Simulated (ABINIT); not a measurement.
# MoP (P-6m2) in ABINIT: reference runs

How does MoP come out in PBEsol? The cell is run as given.

Everything below comes from runs of ABINIT 10.8.3 (patched build). Logs are shortened: lines on timing, memory, paths and dates and some standing lists are left out, and cuts for length are marked. The log counts tension as positive stress, the text compression.

### 1 The crystal as given

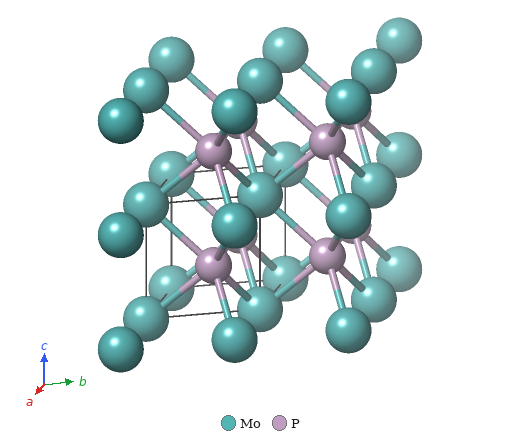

The structure, seen slightly off an axis (molybdenum teal, phosphorus pink).

### 2 Single point, PBEsol

Input file run.abi:

```
# Pseudopotentials
pp_dirpath "./"
pseudos "Mo.upf, P.upf"

# Structure
acell 6.0905872997 6.0905872997 6.0301160637
rprim
     1.0000000000     0.0000000000     0.0000000000
    -0.5000000000     0.8660254038     0.0000000000
     0.0000000000     0.0000000000     1.0000000000
ntypat 2
znucl 42 15
natom 2
typat 1 2
xred
     0.0000000000     0.0000000000     0.0000000000
     0.3333333333     0.6666666667     0.5000000000

# Plane-wave basis
ecut 40.0

# k points
kptopt 1
ngkpt 10 10 8
nshiftk 1
shiftk 0.0 0.0 0.0

# Exchange and correlation
ixc -116133

# Bands and occupations
nband 14
occopt 3
tsmear 0.05 eV

# SCF cycle
nstep 100
tolvrs 1.0e-10

# Output
iomode 3
prtwf 0
prteig 0
prtebands 0
prtden 1
prtvha 1
prtvclmb 1
prtpot 1
prtelf 1
```

Potentials or basis: PseudoDojo NC SR PBEsol v0.4.1 standard.

Launch:

```console
$ mpirun --bind-to none -np 4 abinit run.abi > log 2>&1
```

run.abo:

```text
.Version 10.8.3 of ABINIT
 Symmetries : space group P-6 m 2 (#187); Bravais hP (primitive hexag.)
================================================================================
 Values of the parameters that define the memory need of the present run
     intxc =       0    ionmov =       0      iscf =       7    lmnmax =       6
     lnmax =       6     mgfft =      36  mpssoang =       3    mqgrid =    3001
     natom =       2  nloc_mem =       1    nspden =       1   nspinor =       1
    nsppol =       1      nsym =      12    n1xccc =    2501    ntypat =       2
    occopt =       3   xclevel =       2
       mpw =        2360          nfft =       46656          nkpt =          70
================================================================================
================================================================================

--------------------------------------------------------------------------------
------------- Echo of variables that govern the present computation ------------
--------------------------------------------------------------------------------
 -outvars: echo values of preprocessed input variables --------
            acell      6.0905872997E+00  6.0905872997E+00  6.0301160637E+00 Bohr
              amu      9.59400000E+01  3.09737620E+01
             ecut      4.00000000E+01 Hartree
                       outvar_i_n : Printing only first  50 k-points.
              ixc     -116133
                       outvar_i_n : Printing only first  50 k-points.
         kptrlatt       10    0    0      0   10    0      0    0    8
          kptrlen      4.82409285E+01
            natom           2
            nband          14
            ngfft          36      36      36
             nkpt          70
            nstep         100
             nsym          12
           ntypat           2
                       prtocc : prtvol=0, do not print more k-points.
           occopt           3
        prtebands           0
           prteig           0
           prtelf           1
           prtpot           1
         prtvclmb           1
           prtvha           1
            prtwf           0
            rprim      1.0000000000E+00  0.0000000000E+00  0.0000000000E+00
                      -5.0000000000E-01  8.6602540380E-01  0.0000000000E+00
                       0.0000000000E+00  0.0000000000E+00  1.0000000000E+00
          spgroup         187
           tolvrs      1.00000000E-10
           tsmear      1.83746611E-03 Hartree
            typat      1  2
                       outvars : Printing only first  50 k-points.
           xangst      0.0000000000E+00  0.0000000000E+00  0.0000000000E+00
                      -4.5130729560E-16  1.8607999164E+00  1.5954999989E+00
            xcart      0.0000000000E+00  0.0000000000E+00  0.0000000000E+00
                      -8.5284718731E-16  3.5164022171E+00  3.0150580319E+00
             xred      0.0000000000E+00  0.0000000000E+00  0.0000000000E+00
                       3.3333333333E-01  6.6666666667E-01  5.0000000000E-01
            znucl       42.00000   15.00000

[... 109 lines left out ...]
    1        2.00000         10.59467194
    2        2.00000          2.90150176
================================================================================

 ----iterations are completed or convergence reached----

 Mean square residual over all n,k,spin=   12.577E-07; max=  49.277E-05
 reduced coordinates (array xred) for    2 atoms
       0.000000000000      0.000000000000      0.000000000000
       0.333333333333      0.666666666667      0.500000000000
 rms dE/dt=  1.7588E-27; max dE/dt=  4.3082E-27; dE/dt below (all hartree)
    1       0.000000000000      0.000000000000      0.000000000000
    2       0.000000000000      0.000000000000      0.000000000000

 cartesian coordinates (angstrom) at end:
    1      0.00000000000000     0.00000000000000     0.00000000000000
    2     -0.00000000000000     1.86079991637873     1.59549999892267

 cartesian forces (hartree/bohr) at end:
    1     -0.00000000000000    -0.00000000000000    -0.00000000000000
    2      0.00000000000000     0.00000000000000    -0.00000000000000
 frms,max,avg= 2.3578637E-28 3.5367955E-28   0.000E+00  0.000E+00  0.000E+00 h/b

 cartesian forces (eV/Angstrom) at end:
    1     -0.00000000000000    -0.00000000000000    -0.00000000000000
    2      0.00000000000000     0.00000000000000    -0.00000000000000
 frms,max,avg= 1.2124622E-26 1.8186934E-26   0.000E+00  0.000E+00  0.000E+00 e/A
 length scales=  6.090587299700  6.090587299700  6.030116063700 bohr
              =  3.222999997830  3.222999997830  3.190999997845 angstroms
 Fermi (or HOMO) energy (hartree) =   0.51464   Average Vxc (hartree)=  -0.46946
 Eigenvalues (hartree) for nkpt=  70  k points:
 kpt#   1, nband= 14, wtk=  0.00125, kpt=  0.0000  0.0000  0.0000 (reduced coord)
  -1.73097   -0.78223   -0.77409   -0.77409    0.00332    0.36003    0.39374    0.39374
   0.48952    0.52540    0.52540    0.66739    0.66739    0.71780
      occupation numbers for kpt#   1
   2.00000    2.00000    2.00000    2.00000    2.00000    2.00000    2.00000    2.00000
   2.00000    0.00571    0.00571    0.00000    0.00000    0.00000
 prteigrs : prtvol=0 or 1, do not print more k-points.

--- !EnergyTerms
iteration_state     : {dtset: 1, }
comment             : Components of total free energy in Hartree
kinetic             :  2.50012409293807E+01
hartree             :  1.24187080026536E+01
xc                  : -1.23949749844212E+01
Ewald energy        : -6.32088257878463E+01
psp_core            :  2.28153857824805E+00
local_psp           : -5.09121311994307E+01
non_local_psp       :  9.56083202883886E+00
internal            : -7.72536124325770E+01
'-kT*entropy'       : -1.53263596464257E-04
total_energy        : -7.72537656961734E+01
total_energy_eV     : -2.10218205731509E+03
band_energy         : -4.55159659820534E+00
...

 Cartesian components of stress tensor (hartree/bohr^3)
  sigma(1 1)=  1.12253177E-04  sigma(3 2)=  0.00000000E+00
  sigma(2 2)=  1.12253176E-04  sigma(3 1)=  0.00000000E+00
  sigma(3 3)=  1.53639405E-04  sigma(2 1)=  0.00000000E+00

-Cartesian components of stress tensor (GPa)         [Pressure= -3.7085E+00 GPa]
- sigma(1 1)=  3.30260248E+00  sigma(3 2)=  0.00000000E+00
- sigma(2 2)=  3.30260246E+00  sigma(3 1)=  0.00000000E+00
- sigma(3 3)=  4.52022736E+00  sigma(2 1)=  0.00000000E+00

== END DATASET(S) ==============================================================
================================================================================

 -outvars: echo values of variables after computation  --------
            acell      6.0905872997E+00  6.0905872997E+00  6.0301160637E+00 Bohr
           etotal     -7.7253765696E+01
            fcart     -3.5367955051E-28 -2.0419698369E-28 -0.0000000000E+00
                       3.5367955051E-28  2.0419698369E-28 -0.0000000000E+00
            rprim      1.0000000000E+00  0.0000000000E+00  0.0000000000E+00
                      -5.0000000000E-01  8.6602540380E-01  0.0000000000E+00
                       0.0000000000E+00  0.0000000000E+00  1.0000000000E+00
           strten      1.1225317658E-04  1.1225317615E-04  1.5363940503E-04
                       0.0000000000E+00  0.0000000000E+00  0.0000000000E+00
           xangst      0.0000000000E+00  0.0000000000E+00  0.0000000000E+00
                      -4.5130729560E-16  1.8607999164E+00  1.5954999989E+00
             xred      0.0000000000E+00  0.0000000000E+00  0.0000000000E+00
                       3.3333333333E-01  6.6666666667E-01  5.0000000000E-01
 Calculation completed.
```

Run time: 16 s. Hardware: 4 MPI ranks of AMD EPYC 7R43 (Zen 3), shared host; peak memory 0.28 GiB.

Results:

| Quantity | Value |
| --- | --- |
| Free energy | -2102.1821 eV |
| Pressure | -3.7 GPa |
| Band gap on the k mesh | none (metal or under the smearing width) |
| Valence electrons inside the program's atomic spheres | Mo 10.59; P 2.90 |

Levels at points of the mesh, in eV from the Fermi level:
```tsv
k point	band 7	band 8	band 9	band 10	band 11	band 12	band 13	band 14
(0.00, 0.00, 0.00)	-3.29	-3.29	-0.68	0.29	0.29	4.16	4.16	5.53
(0.50, 0.00, 0.00)	-3.92	-3.76	-1.24	-0.41	1.73	2.37	4.67	6.11
(0.00, 0.00, 0.50)	-2.70	-2.70	-1.67	-1.67	1.33	2.96	2.96	7.88
(0.50, 0.00, 0.50)	-5.28	-4.42	-1.05	1.45	1.84	3.56	5.04	6.70
```

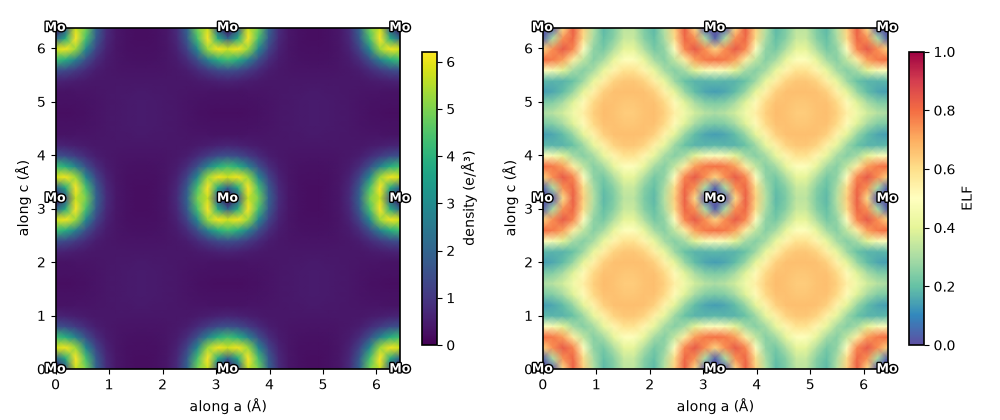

Density (left) and ELF (right) in the ac plane at y = 0.000 (fractional), which holds Mo. Only atoms in the plane are labelled. Both are smooth pseudo-fields of the valence electrons: close to the nuclei they are not physical.

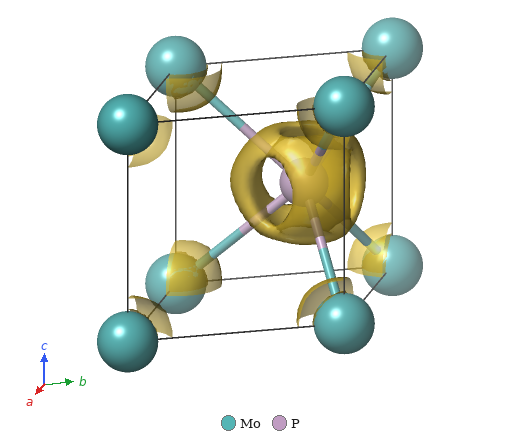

Surface of ELF = 0.75, just under the lower of the main maxima, in one cell; it is cut at the cell's faces.

The highest ELF values outside the cores: 0.81 beside P, off the lines to its neighbours, 0.9 Å from P; 0.81 on the P–Mo line, 0.8 Å from P.

### 3 Equation of state, PBEsol

run.abi: that of step 2 with these lines changed.

```diff
@@ -1 +1,11 @@
+# Datasets: one volume each
+ndtset 7
+scalecart1 3*0.9795861087
+scalecart2 3*0.9864848297
+scalecart3 3*0.9932883884
+scalecart4 3*1.0000000000
+scalecart5 3*1.0066227096
+scalecart6 3*1.0131594038
+scalecart7 3*1.0196128224
+
 # Pseudopotentials
@@ -33,3 +43,3 @@
 occopt 3
-tsmear 0.05 eV
+tsmear 0.00183747
 
@@ -42,8 +52,5 @@
 prtwf 0
+prtden 0
 prteig 0
 prtebands 0
-prtden 1
-prtvha 1
-prtvclmb 1
-prtpot 1
-prtelf 1
+enunit 2
```

Potentials or basis: PseudoDojo NC SR PBEsol v0.4.1 standard.

Launch:

```console
$ mpirun --bind-to none -np 4 abinit run.abi > log 2>&1
```

It took 95 s on 4 MPI ranks of AMD EPYC 7R43 (Zen 3), shared host; peak memory 0.4 GiB.

Results (log left out):

```
Equilibrium volume                        : 14.13 Å³/atom
Bulk modulus at fixed shape and positions : 242 GPa
Pressure derivative of the bulk modulus   : 4.4
```

Energy against volume, from the lowest point:
| volume (Å³/atom) | energy (meV/atom) |
| --- | --- |
| 13.492 | 23.30 |
| 13.779 | 6.61 |
| 14.066 | 0.00 |
| 14.353 | 2.41 |
| 14.640 | 12.91 |
| 14.927 | 30.65 |
| 15.214 | 54.88 |

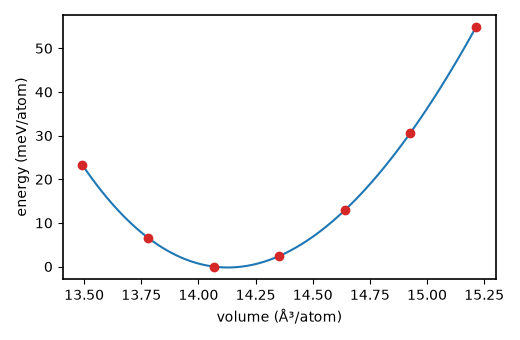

The points and the Birch-Murnaghan fit.

Caveat: pressures at fixed basis lie under the slope of the energies; the cell was scaled at fixed shape and fractional positions, which overstates the stiffness of a crystal with free parameters, most of all of layers and chains.
